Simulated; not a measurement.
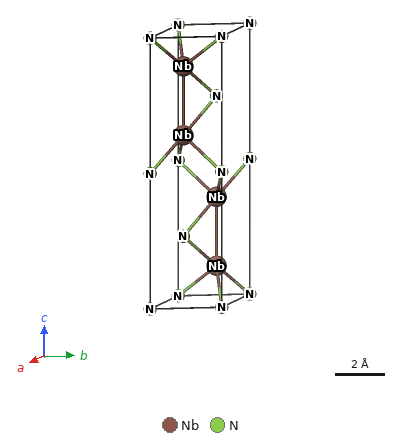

Fig. 1: The structure as given in the input (ball-and-stick view of the cell of the calculation, seen slightly off an axis).

## NbN: geometry relaxation (part 1 of 2)

The run: geometry relaxation of NbN (8 atoms in the cell). Method and program: DFT, PBE, plane waves, PAW, no spin polarisation.

The structure derives from a Materials Project entry.

What the program printed
```
Engine: dft, aarch64-unknown-linux-gnu
Pseudopotentials: kind: paw
Pseudopotential: Nb, paw, valence charge 13, recommended cutoff 420 eV (normal), Nb.paw
Pseudopotential: N, paw, valence charge 5, recommended cutoff 420 eV (normal), N.paw
Functional definition: PBE
  parameter kappa = 0.804
  parameter beta = 0.06672455060314922
  exchange = pbe_x(kappa = kappa, mu = beta*pi^2/3)
  correlation = pbe_c(beta = beta)
Crystal: 8 atoms, lattice volume = 88.783 Å³
Basis set: ecut = 420 eV, 1683 PW (Γ), exchange–correlation on 40×40×160 points (8 copies of the dense FFT grid, shifted against one another)
Bands: 44, of which v1, the nominal top of the filled ones, is band 36 counted from 1 (35 counted from 0)
Symmetry: 24 space group operations
Space group: P63/mmc (ITA 194), of the structure as read, at distance tolerance 4.5e-5 Å
k-points: 14 of 72
Non-local potential: Nb, projectors of the file, l = 0: 3, l = 1: 2, l = 2: 2, l = 3: 1
Non-local potential: N, projectors of the file, l = 0: 2, l = 1: 2, l = 2: 1
PAW form: soft (Blöchl's): semilocal exchange-correlation on the pseudo side does not see the compensation charge
PAW one-centre angular grid: Nb, 590 points (default); XC on 64 Gauss nodes
PAW one-centre angular grid: N, 110 points (default); XC on 64 Gauss nodes
Initial density: superposition of atomic densities (neutral atoms: chi_scale 0, normalization atom), corrected by the library's trained network
Initial wavefunctions: pseudopotential atomic-orbital guess
Functional: x = pbe(κ = 0.804, μ = 0.2195149727645171), c = pbe(β = 0.06672455060314922)
SCF iter   1: F=—  HF=-19752.733837 eV  |F-HF|=—  |Δ(HF+E_count)|=         —  Δρ=9.09e-3  dr2=6.50e-2  ethr=1.77e-3  ⟨swp⟩=4.9  Hψ=2342  notcnv=0
preconditioner: auto → Kerker (q_TF=auto, 2.635 Å⁻¹)  [metal: Δε(μ)=0.086 eV  Ē_g=8.454 eV  σ=0.100 eV  W_gap=0.45  n_scr=26 (ndim 8)  ℏωp=24.9 eV  f_vac=0.000  D(μ)=3.21/eV (n_scr^D=26)]
SCF iter   2: F=—  HF=-19752.721196 eV  |F-HF|=—  |Δ(HF+E_count)|=   1.26e-2  Δρ=4.51e-3  dr2=1.54e-2  ethr=9.03e-5  ⟨swp⟩=1.1  Hψ=731  notcnv=0
SCF iter   3: F=—  HF=-19752.718177 eV  |F-HF|=—  |Δ(HF+E_count)|=   3.02e-3  Δρ=1.00e-3  dr2=8.93e-4  ethr=2.14e-5  ⟨swp⟩=2.7  Hψ=1008  notcnv=0
SCF iter   4: F=—  HF=-19752.718060 eV  |F-HF|=—  |Δ(HF+E_count)|=   1.17e-4  Δρ=2.44e-4  dr2=5.81e-5  ethr=1.24e-6  ⟨swp⟩=2.2  Hψ=801  notcnv=0
SCF iter   5: F=—  HF=-19752.718097 eV  |F-HF|=—  |Δ(HF+E_count)|=   3.70e-5  Δρ=7.11e-5  dr2=4.74e-6  ethr=8.08e-8  ⟨swp⟩=2.1  Hψ=807  notcnv=0
SCF iter   6: F=—  HF=-19752.718097 eV  |F-HF|=—  |Δ(HF+E_count)|=   3.16e-7  Δρ=2.16e-5  dr2=6.82e-7  ethr=6.58e-9  ⟨swp⟩=2.0  Hψ=854  notcnv=0
SCF iter   7: F=-19752.718097 eV  HF=-19752.718097 eV  |F-HF|=4.87e-8  |Δ(HF+E_count)|=   2.76e-8  Δρ=5.26e-6  dr2=7.10e-8  ethr=1.39e-10  ⟨swp⟩=8.6  Hψ=2302  notcnv=0
SCF 1 converged in 7 iterations: F = -19752.718097 eV  dr2 = 7.10e-8
  greatest PAW one-centre occupation: 0.998 electrons in one spin orbital (limit 2), on the Nb atom at site 3 (counted from 0), in its partial waves of l = 0
relax step   1: F+E_penalty+E_count = -19752.71809691 eV  Δ(F+E_penalty+E_count) = +0.000e0 eV  max|allowed force component| = 4.704e-2 eV/Å  Δτ_max = 0.0000 Å  P = -5.686 GPa  Ω = 88.783 Å³  (7 SCF iters, dr2 threshold 1.00e-7 eV, accepted)
Crystal: 8 atoms, lattice volume = 86.026 Å³
Basis set: ecut = 420 eV, 1671 PW (Γ), exchange–correlation on 40×40×160 points (8 copies of the dense FFT grid, shifted against one another)
Initial density: handed on by an earlier stage of this run
Initial wavefunctions: those handed on with the density
iter 1 solved again at ethr=4.35e-5 eV; its pass at ethr=3.10e-3 eV (dr2=3.14e-2 eV) is discarded
SCF iter   1: F=—  HF=-19752.749641 eV  |F-HF|=—  |Δ(HF+E_count)|=         —  Δρ=6.09e-3  dr2=3.24e-2  ethr=4.35e-5  ⟨swp⟩=1.1  Hψ=2950  notcnv=0
preconditioner: auto → Resta (q_TF=auto, 2.649 Å⁻¹)  ε∞=9.6  [insulator: Δε(μ)=0.115 eV  Ē_g=8.640 eV  σ=0.100 eV  W_gap=0.53  n_scr=26 (ndim 8)  ℏωp=25.3 eV  f_vac=0.000  D(μ)=1.55/eV (n_scr^D=6)  ε∞_Penn≈9.6]
SCF iter   2: F=—  HF=-19752.743054 eV  |F-HF|=—  |Δ(HF+E_count)|=   6.59e-3  Δρ=2.02e-3  dr2=3.47e-3  ethr=4.35e-5  ⟨swp⟩=2.0  Hψ=827  notcnv=0
SCF iter   3: F=—  HF=-19752.742364 eV  |F-HF|=—  |Δ(HF+E_count)|=   6.90e-4  Δρ=6.06e-4  dr2=2.54e-4  ethr=4.82e-6  ⟨swp⟩=2.0  Hψ=868  notcnv=0
SCF iter   4: F=—  HF=-19752.742363 eV  |F-HF|=—  |Δ(HF+E_count)|=   1.20e-6  Δρ=7.62e-5  dr2=3.64e-6  ethr=3.52e-7  ⟨swp⟩=2.6  Hψ=1074  notcnv=0
iter 5 did not close the SCF: its close was put off for the readings that it lacked (scf_convergence_deferred on its scf_iter line)
SCF iter   5: F=-19752.742363 eV  HF=-19752.742363 eV  |F-HF|=1.15e-7  |Δ(HF+E_count)|=   3.09e-7  Δρ=1.50e-5  dr2=2.22e-7  ethr=5.05e-9  ⟨swp⟩=2.1  Hψ=941  notcnv=0
SCF iter   6: F=-19752.742363 eV  HF=-19752.742363 eV  |F-HF|=6.23e-9  |Δ(HF+E_count)|=   2.94e-9  Δρ=4.75e-6  dr2=1.84e-8  ethr=3.09e-10  ⟨swp⟩=3.1  Hψ=2199  notcnv=0
SCF 2 converged in 6 iterations: F = -19752.742363 eV  dr2 = 1.84e-8
relax step   2: F+E_penalty+E_count = -19752.74236311 eV  Δ(F+E_penalty+E_count) = -2.427e-2 eV  max|allowed force component| = 1.706e-2 eV/Å  Δτ_max = 0.0038 Å  P = +3.403 GPa  Ω = 86.026 Å³  energy of the carried Pulay correction = +6.864e-3 eV  (6 SCF iters, dr2 threshold 8.00e-7 eV, accepted)
Crystal: 8 atoms, lattice volume = 87.080 Å³
iter 1 solved again at ethr=7.44e-6 eV; its pass at ethr=3.10e-3 eV (dr2=5.36e-3 eV) is discarded
SCF iter   1: F=—  HF=-19752.756137 eV  |F-HF|=—  |Δ(HF+E_count)|=         —  Δρ=2.49e-3  dr2=5.41e-3  ethr=7.44e-6  ⟨swp⟩=2.1  Hψ=3254  notcnv=0
preconditioner: auto → Resta (q_TF=auto, 2.643 Å⁻¹)  ε∞=9.7  [insulator: Δε(μ)=0.126 eV  Ē_g=8.535 eV  σ=0.100 eV  W_gap=0.63  n_scr=26 (ndim 8)  ℏωp=25.2 eV  f_vac=0.000  D(μ)=2.65/eV (n_scr^D=8)  ε∞_Penn≈9.7]
SCF iter   2: F=—  HF=-19752.754987 eV  |F-HF|=—  |Δ(HF+E_count)|=   1.15e-3  Δρ=9.87e-4  dr2=8.93e-4  ethr=7.44e-6  ⟨swp⟩=2.0  Hψ=786  notcnv=0
SCF iter   3: F=—  HF=-19752.754760 eV  |F-HF|=—  |Δ(HF+E_count)|=   2.27e-4  Δρ=2.64e-4  dr2=6.60e-5  ethr=1.24e-6  ⟨swp⟩=2.0  Hψ=828  notcnv=0
SCF iter   4: F=—  HF=-19752.754793 eV  |F-HF|=—  |Δ(HF+E_count)|=   3.32e-5  Δρ=4.30e-5  dr2=1.07e-6  ethr=9.16e-8  ⟨swp⟩=2.4  Hψ=996  notcnv=0
iter 5 did not close the SCF: its close was put off for the readings that it lacked (scf_convergence_deferred on its scf_iter line)
SCF iter   5: F=-19752.754793 eV  HF=-19752.754793 eV  |F-HF|=3.62e-8  |Δ(HF+E_count)|=   1.59e-7  Δρ=8.79e-6  dr2=6.60e-8  ethr=1.49e-9  ⟨swp⟩=2.1  Hψ=988  notcnv=0
SCF iter   6: F=-19752.754793 eV  HF=-19752.754793 eV  |F-HF|=1.40e-9  |Δ(HF+E_count)|=  7.53e-10  Δρ=2.32e-6  dr2=3.89e-9  ethr=9.16e-11  ⟨swp⟩=2.8  Hψ=1925  notcnv=0
the search or the solves at the SCF's close seem to have found levels that the self-consistency loop had missed (the run counts 2). By its estimate they hold under 1e-12 electrons; where the run keeps them, the occupations were computed again with them
SCF 3 converged in 6 iterations: F = -19752.754793 eV  dr2 = 3.89e-9
relax step   3: F+E_penalty+E_count = -19752.75479295 eV  Δ(F+E_penalty+E_count) = -1.243e-2 eV  max|allowed force component| = 1.679e-2 eV/Å  Δτ_max = 0.0016 Å  P = -0.091 GPa  Ω = 87.080 Å³  energy of the carried Pulay correction = +4.214e-3 eV  (6 SCF iters, dr2 threshold 8.00e-7 eV, accepted)
Crystal: 8 atoms, lattice volume = 87.043 Å³
iter 1 solved again at ethr=5.48e-8 eV; its pass at ethr=3.10e-3 eV (dr2=3.94e-5 eV) is discarded
SCF iter   1: F=—  HF=-19752.755036 eV  |F-HF|=—  |Δ(HF+E_count)|=         —  Δρ=2.16e-4  dr2=4.98e-5  ethr=5.48e-8  ⟨swp⟩=3.1  Hψ=2915  notcnv=0
preconditioner: auto → Resta (q_TF=auto, 2.643 Å⁻¹)  ε∞=9.7  [insulator: Δε(μ)=0.140 eV  Ē_g=8.546 eV  σ=0.100 eV  W_gap=0.67  n_scr=26 (ndim 8)  ℏωp=25.2 eV  f_vac=0.000  D(μ)=2.43/eV (n_scr^D=8)  ε∞_Penn≈9.7]
SCF iter   2: F=—  HF=-19752.755063 eV  |F-HF|=—  |Δ(HF+E_count)|=   2.76e-5  Δρ=1.08e-4  dr2=1.30e-5  ethr=5.48e-8  ⟨swp⟩=2.3  Hψ=810  notcnv=0
SCF iter   3: F=—  HF=-19752.755059 eV  |F-HF|=—  |Δ(HF+E_count)|=   3.90e-6  Δρ=2.49e-5  dr2=6.94e-7  ethr=1.80e-8  ⟨swp⟩=2.5  Hψ=920  notcnv=0
iter 4 did not close the SCF: its close was put off for the readings that it lacked (scf_convergence_deferred on its scf_iter line)
SCF iter   4: F=-19752.755059 eV  HF=-19752.755059 eV  |F-HF|=1.10e-9  |Δ(HF+E_count)|=   1.61e-7  Δρ=5.71e-6  dr2=1.79e-8  ethr=9.64e-10  ⟨swp⟩=2.1  Hψ=887  notcnv=0
iter 5 did not close the SCF: its close was put off for the readings that it lacked (scf_convergence_deferred on its scf_iter line)
SCF iter   5: F=-19752.755059 eV  HF=-19752.755059 eV  |F-HF|=6.55e-11  |Δ(HF+E_count)|=   1.02e-9  Δρ=9.64e-7  dr2=4.24e-10  ethr=2.48e-11  ⟨swp⟩=2.4  Hψ=964  notcnv=0
SCF iter   6: F=-19752.755059 eV  HF=-19752.755059 eV  |F-HF|=1.82e-11  |Δ(HF+E_count)|=  1.96e-10  Δρ=1.61e-7  dr2=2.20e-11  ethr=1.00e-12  ⟨swp⟩=1.1  Hψ=1597  notcnv=0
SCF 4 converged in 6 iterations: F = -19752.755059 eV  dr2 = 2.20e-11
relax step   4: F+E_penalty+E_count = -19752.75505906 eV  Δ(F+E_penalty+E_count) = -2.661e-4 eV  max|allowed force component| = 1.327e-3 eV/Å  Δτ_max = 0.0003 Å  P = -0.010 GPa  Ω = 87.043 Å³  energy of the carried Pulay correction = +4.308e-3 eV  (6 SCF iters, dr2 threshold 1.67e-7 eV, accepted)
Initial wavefunctions: pseudopotential atomic-orbital guess (no wavefunctions were taken with the density)
iter 1 solved again at ethr=3.30e-8 eV; its pass at ethr=3.10e-3 eV (dr2=2.38e-5 eV) is discarded
SCF iter   1: F=—  HF=-19752.751178 eV  |F-HF|=—  |Δ(HF+E_count)|=         —  Δρ=9.91e-5  dr2=1.38e-6  ethr=3.30e-8  ⟨swp⟩=3.8  Hψ=4077  notcnv=0
preconditioner: auto → Resta (q_TF=auto, 2.643 Å⁻¹)  ε∞=9.7  [insulator: Δε(μ)=0.139 eV  Ē_g=8.546 eV  σ=0.100 eV  W_gap=0.67  n_scr=26 (ndim 8)  ℏωp=25.2 eV  f_vac=0.000  D(μ)=2.43/eV (n_scr^D=8)  ε∞_Penn≈9.7]
SCF iter   2: F=—  HF=-19752.751220 eV  |F-HF|=—  |Δ(HF+E_count)|=   4.16e-5  Δρ=5.02e-5  dr2=2.53e-7  ethr=1.91e-9  ⟨swp⟩=2.0  Hψ=856  notcnv=0
SCF iter   3: F=—  HF=-19752.751221 eV  |F-HF|=—  |Δ(HF+E_count)|=   8.02e-7  Δρ=9.41e-6  dr2=1.06e-8  ethr=3.52e-10  ⟨swp⟩=2.0  Hψ=872  notcnv=0
SCF iter   4: F=—  HF=-19752.751221 eV  |F-HF|=—  |Δ(HF+E_count)|=   3.01e-8  Δρ=4.80e-7  dr2=8.17e-11  ethr=1.48e-11  ⟨swp⟩=2.0  Hψ=889  notcnv=0
iter 5 did not close the SCF: its close was put off for the readings that it lacked (scf_convergence_deferred on its scf_iter line)
SCF iter   5: F=-19752.751221 eV  HF=-19752.751221 eV  |F-HF|=3.64e-12  |Δ(HF+E_count)|=  4.00e-11  Δρ=7.25e-8  dr2=4.06e-12  ethr=1.00e-12  ⟨swp⟩=1.0  Hψ=616  notcnv=0
iter 6 did not close the SCF: its close was put off for the readings that it lacked (scf_convergence_deferred on its scf_iter line)
SCF iter   6: F=-19752.751221 eV  HF=-19752.751221 eV  |F-HF|=1.09e-11  |Δ(HF+E_count)|=    0.00e0  Δρ=2.55e-8  dr2=6.89e-13  ethr=1.00e-12  ⟨swp⟩=1.0  Hψ=616  notcnv=0
iter 7 did not close the SCF: its close was put off for the readings that it lacked (scf_convergence_deferred on its scf_iter line)
SCF iter   7: F=-19752.751221 eV  HF=-19752.751221 eV  |F-HF|=7.28e-12  |Δ(HF+E_count)|=    0.00e0  Δρ=7.22e-9  dr2=4.65e-14  ethr=1.00e-12  ⟨swp⟩=1.0  Hψ=616  notcnv=0
iter 8 did not close the SCF: its close was put off for the readings that it lacked (scf_convergence_deferred on its scf_iter line)
SCF iter   8: F=-19752.751221 eV  HF=-19752.751221 eV  |F-HF|=0.00e0  |Δ(HF+E_count)|=    0.00e0  Δρ=4.20e-9  dr2=2.64e-14  ethr=1.00e-12  ⟨swp⟩=1.0  Hψ=616  notcnv=0
SCF iter   9: F=-19752.751221 eV  HF=-19752.751221 eV  |F-HF|=7.28e-12  |Δ(HF+E_count)|=    0.00e0  Δρ=1.40e-9  dr2=1.81e-15  ethr=1.00e-12  ⟨swp⟩=1.9  Hψ=1336  notcnv=0
SCF 5 converged in 9 iterations: F = -19752.751221 eV  dr2 = 1.81e-15
relax step   5: F+E_penalty+E_count = -19752.75122062 eV  Δ(F+E_penalty+E_count) = +3.838e-3 eV  max|allowed force component| = 1.329e-3 eV/Å  Δτ_max = 0.0000 Å  P = -0.079 GPa  Ω = 87.043 Å³  stress off target by 9.86e-2 GPa  SCF on the basis re-selected at this cell (its energy is not comparable with the rows above)  (9 SCF iters)
basis re-selected at this cell: Δ(F+E_penalty+E_count) = +3.838e-3 eV, ΔP = -0.069 GPa vs the last step (what re-selecting the basis moved, of the pressure what is left beyond the Pulay correction that the steps carried, after the strain that the cell walked since its last selection, with what the two solves' SCF thresholds leave and, on support functions, any second-order correction that the steps lacked; it is no measure of the basis error at this ecutwfc). This SCF's stress stands 9.86e-2 GPa from its target on what of the cell is left free (relax.cell.stress_tol is 5.00e-2 GPa) and its largest allowed force component is 1.33e-3 eV/Å (relax.f_tol is 5.00e-3 eV/Å): not within both, so this SCF does not close the relaxation
Crystal: 8 atoms, lattice volume = 87.018 Å³
iter 1 solved again at ethr=3.86e-9 eV; its pass at ethr=3.10e-3 eV (dr2=2.78e-6 eV) is discarded
SCF iter   1: F=—  HF=-19752.751256 eV  |F-HF|=—  |Δ(HF+E_count)|=         —  Δρ=5.81e-5  dr2=2.93e-6  ethr=3.86e-9  ⟨swp⟩=3.1  Hψ=2873  notcnv=0
preconditioner: auto → Resta (q_TF=auto, 2.643 Å⁻¹)  ε∞=9.7  [insulator: Δε(μ)=0.140 eV  Ē_g=8.548 eV  σ=0.100 eV  W_gap=0.67  n_scr=26 (ndim 8)  ℏωp=25.2 eV  f_vac=0.000  D(μ)=2.39/eV (n_scr^D=8)  ε∞_Penn≈9.7]
SCF iter   2: F=—  HF=-19752.751293 eV  |F-HF|=—  |Δ(HF+E_count)|=   3.68e-5  Δρ=2.23e-5  dr2=4.31e-7  ethr=3.86e-9  ⟨swp⟩=2.0  Hψ=846  notcnv=0
SCF iter   3: F=—  HF=-19752.751293 eV  |F-HF|=—  |Δ(HF+E_count)|=   1.04e-7  Δρ=6.45e-6  dr2=3.86e-8  ethr=5.99e-10  ⟨swp⟩=2.0  Hψ=857  notcnv=0
iter 4 did not close the SCF: its close was put off for the readings that it lacked (scf_convergence_deferred on its scf_iter line)
SCF iter   4: F=-19752.751293 eV  HF=-19752.751293 eV  |F-HF|=5.46e-11  |Δ(HF+E_count)|=   8.37e-9  Δρ=1.00e-6  dr2=5.40e-10  ethr=5.36e-11  ⟨swp⟩=2.3  Hψ=980  notcnv=0
iter 5 did not close the SCF: its close was put off for the readings that it lacked (scf_convergence_deferred on its scf_iter line)
SCF iter   5: F=-19752.751293 eV  HF=-19752.751293 eV  |F-HF|=3.64e-11  |Δ(HF+E_count)|=  3.64e-12  Δρ=2.54e-7  dr2=6.48e-11  ethr=1.00e-12  ⟨swp⟩=2.3  Hψ=926  notcnv=0
SCF iter   6: F=-19752.751293 eV  HF=-19752.751293 eV  |F-HF|=3.64e-12  |Δ(HF+E_count)|=  1.09e-11  Δρ=5.38e-8  dr2=1.78e-12  ethr=1.00e-12  ⟨swp⟩=1.4  Hψ=1314  notcnv=0
SCF 6 converged in 6 iterations: F = -19752.751293 eV  dr2 = 1.78e-12
relax step   6: F+E_penalty+E_count = -19752.75129253 eV  Δ(F+E_penalty+E_count) = -7.191e-5 eV  max|allowed force component| = 5.896e-7 eV/Å  Δτ_max = 0.0001 Å  P = +0.000 GPa  Ω = 87.018 Å³  energy of the carried Pulay correction = +6.307e-5 eV  (6 SCF iters, dr2 threshold 2.43e-8 eV, accepted)
iter 1 solved again at ethr=2.49e-8 eV; its pass at ethr=3.10e-3 eV (dr2=1.79e-5 eV) is discarded
SCF iter   1: F=—  HF=-19752.751251 eV  |F-HF|=—  |Δ(HF+E_count)|=         —  Δρ=1.04e-6  dr2=3.67e-10  ethr=2.49e-8  ⟨swp⟩=3.8  Hψ=4118  notcnv=0
eigensolver tolerance schedule: the retry pair's looser diagonalisation over-reported the residual by 48817.74 of it (diagonalisation noise at 0.64 of the residual, at the tolerance the schedule requests for it); recorded, not acted on — ethr = c·dr2/N_el stays at c = 1.0e-1
SCF iter   2: F=—  HF=-19752.751293 eV  |F-HF|=—  |Δ(HF+E_count)|=   4.14e-5  Δρ=5.02e-7  dr2=1.09e-10  ethr=1.00e-12  ⟨swp⟩=3.4  Hψ=1659  notcnv=0
iter 3 did not close the SCF: its close was put off for the readings that it lacked (scf_convergence_deferred on its scf_iter line)
SCF iter   3: F=-19752.751293 eV  HF=-19752.751293 eV  |F-HF|=1.46e-11  |Δ(HF+E_count)|=    0.00e0  Δρ=3.24e-7  dr2=3.62e-11  ethr=1.00e-12  ⟨swp⟩=1.0  Hψ=616  notcnv=0
iter 4 did not close the SCF: its close was put off for the readings that it lacked (scf_convergence_deferred on its scf_iter line)
SCF iter   4: F=-19752.751293 eV  HF=-19752.751293 eV  |F-HF|=3.64e-12  |Δ(HF+E_count)|=  3.64e-12  Δρ=1.81e-7  dr2=1.03e-11  ethr=1.00e-12  ⟨swp⟩=1.0  Hψ=616  notcnv=0
iter 5 did not close the SCF: its close was put off for the readings that it lacked (scf_convergence_deferred on its scf_iter line)
SCF iter   5: F=-19752.751293 eV  HF=-19752.751293 eV  |F-HF|=0.00e0  |Δ(HF+E_count)|=  1.09e-11  Δρ=3.69e-8  dr2=2.91e-13  ethr=1.00e-12  ⟨swp⟩=1.0  Hψ=616  notcnv=0
iter 6 did not close the SCF: its close was put off for the readings that it lacked (scf_convergence_deferred on its scf_iter line)
SCF iter   6: F=-19752.751293 eV  HF=-19752.751293 eV  |F-HF|=0.00e0  |Δ(HF+E_count)|=  3.64e-12  Δρ=1.02e-8  dr2=2.30e-14  ethr=1.00e-12  ⟨swp⟩=1.0  Hψ=616  notcnv=0
SCF iter   7: F=-19752.751293 eV  HF=-19752.751293 eV  |F-HF|=3.64e-12  |Δ(HF+E_count)|=  3.64e-12  Δρ=1.06e-9  dr2=6.03e-16  ethr=1.00e-12  ⟨swp⟩=1.9  Hψ=1327  notcnv=0
SCF 7 converged in 7 iterations: F = -19752.751293 eV  dr2 = 6.03e-16
relax step   7: F+E_penalty+E_count = -19752.75129253 eV  Δ(F+E_penalty+E_count) = -3.638e-12 eV  max|allowed force component| = 1.995e-7 eV/Å  Δτ_max = 0.0000 Å  P = -0.000 GPa  Ω = 87.018 Å³  stress off target by 8.88e-4 GPa  SCF on the basis re-selected at this cell (its energy is not comparable with the rows above)  (7 SCF iters)
```

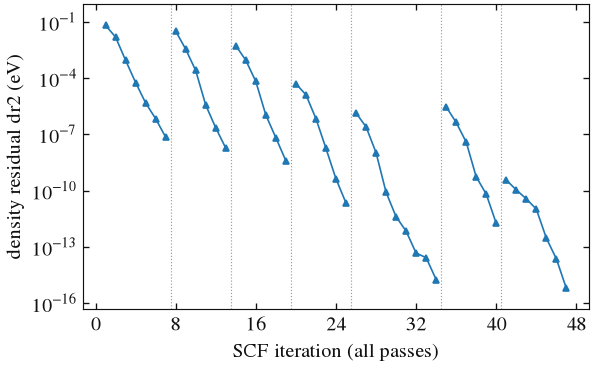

Fig. 2: Convergence of the self-consistent field: density residual dr2 against the SCF iteration. The dotted lines part the SCF passes of the relaxation: geometry steps, rejected trials and re-solves on a re-selected basis. The 7 passes take 6 to 9 iterations each, 47 in all.

Timing: a run of the PBE cell relaxation behind this (8 atoms in its input) took 40 s of wall time on one thread of Arm Neoverse N1, with a peak memory of 0.36 GiB. Launch command: `dft run input.yaml --threads 1 --pin off --max-ram 2560MiB --backend cpu --events-out ev --progress --plain --runs-dir out`. The host was shared, and the program was a development build.
